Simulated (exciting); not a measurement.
The exciting input:

```xml
<input>
  <title>CdTe</title>
  <structure speciespath="./" tshift="false">
    <crystal scale="1">
      <basevect>0.000000000000 6.056572229426 6.056572229426</basevect>
      <basevect>6.056572229426 0.000000000000 6.056572229426</basevect>
      <basevect>6.056572229426 6.056572229426 0.000000000000</basevect>
    </crystal>
    <species speciesfile="Te.xml" rmt="2.3">
      <atom coord="0.750000000000 0.750000000000 0.750000000000"/>
    </species>
    <species speciesfile="Cd.xml" rmt="2.3">
      <atom coord="0.000000000000 0.000000000000 0.000000000000"/>
    </species>
  </structure>
  <groundstate do="fromscratch" ngridk="7 7 7" rgkmax="9" gmaxvr="14" lmaxapw="10" lmaxmat="10" lmaxvr="8" xctype="GGA_PBE" stype="Fermi Dirac" swidth="0.00183747" nempty="10" ValenceRelativity="iora*" epsengy="1e-05" epspot="1e-05" maxscl="60" outputlevel="normal"/>
  <properties>
    <bandstructure>
      <plot1d>
        <path steps="80">
          <point coord="0 0 0" label="G"/>
          <point coord="0.5 0 0.5" label="X"/>
          <point coord="0.5 0.25 0.75" label="W"/>
          <point coord="0.375 0.375 0.75" label="K"/>
          <point coord="0 0 0" label="G"/>
          <point coord="0.5 0.5 0.5" label="L"/>
          <point coord="0.625 0.25 0.625" label="U"/>
          <point coord="0.5 0.25 0.75" label="W"/>
          <point coord="0.5 0.5 0.5" label="L"/>
          <point coord="0.375 0.375 0.75" label="K" breakafter="true"/>
          <point coord="0.625 0.25 0.625" label="U"/>
          <point coord="0.5 0 0.5" label="X"/>
        </path>
      </plot1d>
    </bandstructure>
    <dos nwdos="300" winddos="-0.6 0.5" inttype="tetra" ngrdos="100" nsmdos="1" lmirep="true"/>
    <chargedensityplot>
      <plot3d>
        <box grid="23 23 23">
          <origin coord="0 0 0"/>
          <point coord="1 0 0"/>
          <point coord="0 1 0"/>
          <point coord="0 0 1"/>
        </box>
      </plot3d>
    </chargedensityplot>
    <elfplot>
      <plot3d>
        <box grid="23 23 23">
          <origin coord="0 0 0"/>
          <point coord="1 0 0"/>
          <point coord="0 1 0"/>
          <point coord="0 0 1"/>
        </box>
      </plot3d>
    </elfplot>
    <exccplot>
      <plot3d>
        <box grid="23 23 23">
          <origin coord="0 0 0"/>
          <point coord="1 0 0"/>
          <point coord="0 1 0"/>
          <point coord="0 0 1"/>
        </box>
      </plot3d>
    </exccplot>
  </properties>
</input>
```

System: zincblende CdTe, space group F-43m (No. 216), 2 atoms in the primitive cell.

Method: PBE, all-electron LAPW+lo, shipped species files, valence relativity iora*, no spin polarisation, no spin-orbit coupling, 7×7×7 k mesh (exciting sodium).

What does the calculation give for the electronic structure?

There is a gap; over the k points computed it is 0.87 eV. By projected weight, the top eV of the valence band is Te (79 %) and Cd (21 %).

Spin-orbit coupling is left out, which matters for Te. LDA, GGA and most meta-GGA functionals understate gaps.

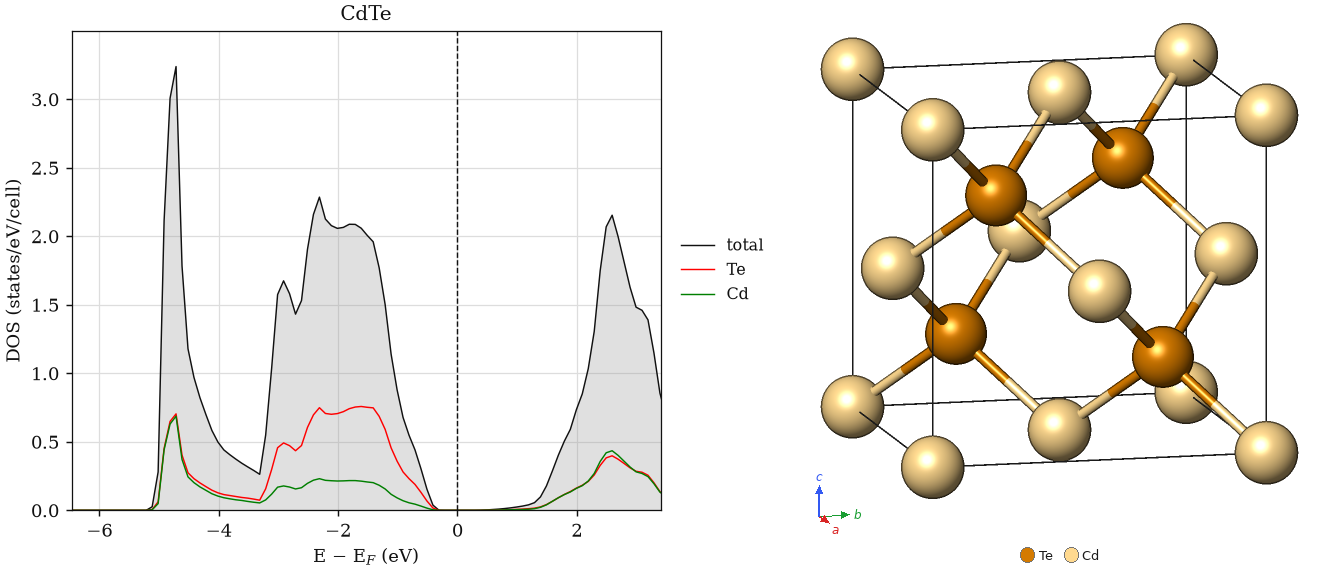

Density of states, beside the structure. Energies are counted from the Fermi level. The partial curves are projected inside the muffin-tin spheres; the rest of the total lies in parts that aren't drawn and between the spheres.

The PBE band structure behind this (2 atoms in its input) took 2.8 min of wall time on one thread of Arm Neoverse V2. Launch command: `OMP_NUM_THREADS=1 exciting_smp`. The host was shared, so the time is rough.
